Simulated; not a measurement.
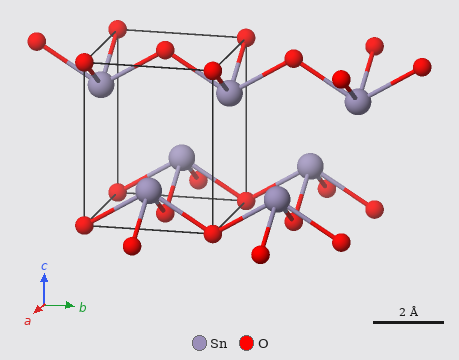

The starting point is a symmetric starting cell of SnO. A ball-and-stick model of the cell of the calculation, repeated 1 × 2 × 1 with one cell outlined, seen slightly off an axis.

Method: DFT PBE, scalar-relativistic, plane waves, PAW. Settings: plane-wave cutoff 420 eV; k-point mesh 10 × 10 × 8; occupations gaussian; smearing width 0.1 eV; no spin polarisation.

The variant: The cell is strained by −0.8 % along [1 −1 0], −2.8 % along [1 1 0], −3.0 % along c (volume −6.4 %) and atoms are displaced by up to 0.42 Å (root mean square over those that move 0.24 Å) relative to the cell: O3 0.16 Å along +c, Sn1 0.42 Å along −c. No relaxation follows. The starting cell wasn't computed here and needn't be at equilibrium, so the pressure needn't be due to the change alone.

Input file:
```yaml
crystal:
  lattice:
    - [3.73519886, -0.03802, 0.0]
    - [-0.03802, 3.73519886, 0.0]
    - [0.0, 0.0, 4.69082328]
  atoms:
    - { symbol: Sn, position: [0.0, 0.5, 0.1495006113] }
    - { symbol: Sn, position: [0.5, 0.0, 0.7819087207] }
    - { symbol: O, position: [0.0, 0.0, 0.034295334] }
    - { symbol: O, position: [0.5, 0.5, 0.034295334] }
basis:
  ecutwfc: 420
kpoints:
  mp_grid: { grid: [10, 10, 8] }
hamiltonian:
  xc: pbe
scf:
  occupations: { method: gaussian, width: 0.1 }
output:
  forces: true
  stress: true
  eigenvalues: true
```

Command:
```bash
dft run input.yaml --threads 1 --pin off --max-ram 1331MiB --backend cpu --events-out ev --progress --plain --runs-dir out
```

Question: What is the effect?

Answer: The pressure is 37.4 GPa (not all of it need come from the change, since the unchanged cell can be under pressure at this level too). The principal stresses (compression positive) are 48.1 GPa along [1 1 0], 45.4 GPa along [1 −1 0], 18.8 GPa along c. The largest force is 8.8 eV/Å, on Sn1, along +c. The forces mostly point back along the displacements (cosine −0.96). Among the bonded contacts that change: O–Sn 2.224 → 1.944 to 2.211 Å. The space group (tolerance 0.01 Å) goes from P4/nmm (No. 129) to Cmm2 (No. 35).

Drawn alike, the variant:

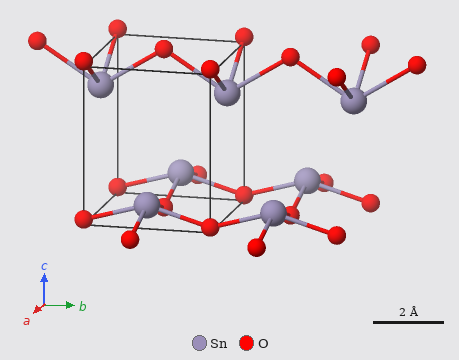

Timing: the PBE single point behind this (4 atoms in its input) needed 22 s of wall time on one thread (processor not recorded). The program was a development build.
